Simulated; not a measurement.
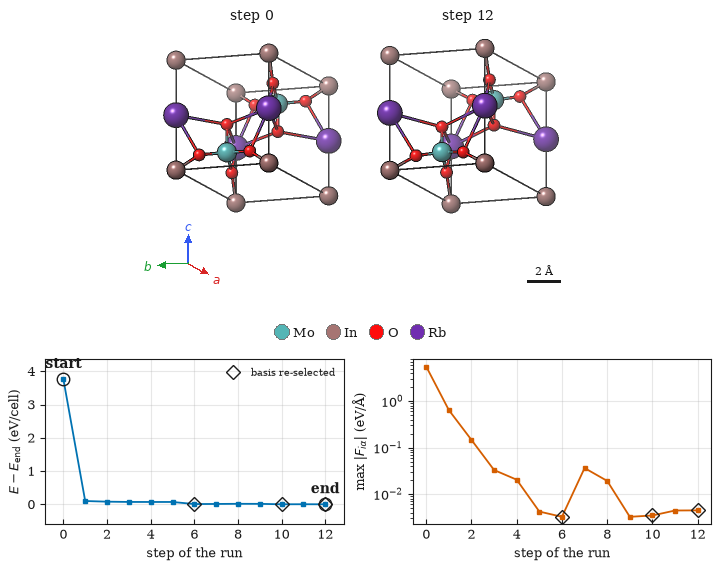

First and last geometry of a relaxation of solid RbInMo$_{2}$O$_{8}$ (set up in P-3m1), with the history of the run. The picture is a ball-and-stick view of the cell of the calculation, seen from a free direction.

The start is a measured structure.

Theory: DFT, PAW plane waves, PBE.

The input:
```yaml
crystal:
  lattice:
    - [5.780141, 0.0, 0.0]
    - [-2.890071, 5.00575, 0.0]
    - [0.0, 0.0, 7.574698]
  atoms:
    - { symbol: Mo, position: [0.3333, 0.6667, 0.24013] }
    - { symbol: Mo, position: [0.6667, 0.3333, 0.75987] }
    - { symbol: In, position: [0.0, 0.0, 0.0] }
    - { symbol: O, position: [0.3333, 0.6667, 0.4935] }
    - { symbol: O, position: [0.6667, 0.3333, 0.5065] }
    - { symbol: Rb, position: [0.0, 0.0, 0.5] }
    - { symbol: O, position: [0.151, 0.302, 0.1738] }
    - { symbol: O, position: [0.698, 0.849, 0.1738] }
    - { symbol: O, position: [0.151, 0.849, 0.1738] }
    - { symbol: O, position: [0.302, 0.151, 0.8262] }
    - { symbol: O, position: [0.849, 0.698, 0.8262] }
    - { symbol: O, position: [0.849, 0.151, 0.8262] }
  symmetry: { tolerance: 0.0003 }
kpoints:
  mp_grid: { grid: [5, 5, 4], shift: [0, 0, 0] }
magnetization:
  spin_polarized: false
scf:
  occupations: { method: fermi_dirac }
  lower_state_search: "off"
hamiltonian:
  pseudopotentials: { kind: paw }
  xc: pbe
basis:
  ecutwfc: 420
  fft_grid_basis: typed
relax:
  max_steps: 40
  cell: { p_target: 0.0 }
output:
  forces: true
  stress: true
  eigenvalues: true
  populations: true
  elf: true
  write_potential: true
  volumetric_format: npy
  dos:
    e_range: [-12, 8]
    de: 0.05
    projected: { site_lists: { In: [In], Mo: [Mo], O: [O], Rb: [Rb] } }
  bader: false
checkpoint:
  read: saved_state
```

Command:
```bash
dft run input.yaml --threads 2 --pin off --max-ram 3584MiB --backend cpu --events-out ev --progress --plain --runs-dir out
```

> What do the curves and the structures tell?

It converged. Over 9 accepted moves (12 points after the start) the energy falls by 3.764 eV per cell of the calculation. Largest force component: 5.6 eV/Å at the start, 0.0045 eV/Å at the end. Pressure: −5.57 GPa at the start and 0.01 GPa at the end. The SCF was repeated 3 times at an unchanged geometry on a basis and grid sized afresh for the cell, which shifted the energy by 62.9 meV per cell of the calculation at most. The largest moves relative to the cell, 0.31 Å, are those of O4 and O5. O4 goes along −c. By element the largest moves are O 0.31 Å, Mo 0.04 Å. Rb and In stay in place. Cell: a = b 5.780 → 5.918 Å (+2.4 %), c 7.575 → 7.908 Å (+4.4 %). Volume +9.4 %. Some distances before and after: Rb6–O10 2.897 → 3.150 Å, Mo1–O4 1.919 → 1.730 Å, In3–O10 2.005 → 2.158 Å, Mo1–O7 1.893 → 1.790 Å. Bond angles that change, for instance: Mo2–O11–In3 154.3° → 160.5°, O7–In3–O10 98.4° → 93.1°, O7–In3–O8 81.6° → 86.9°. The space group stays P-3m1 (No. 164).

Cost: the run behind this (12 atoms in its input) took 1.8 min on 2 threads of Arm Neoverse V2. The host was shared, and the program was a development build.
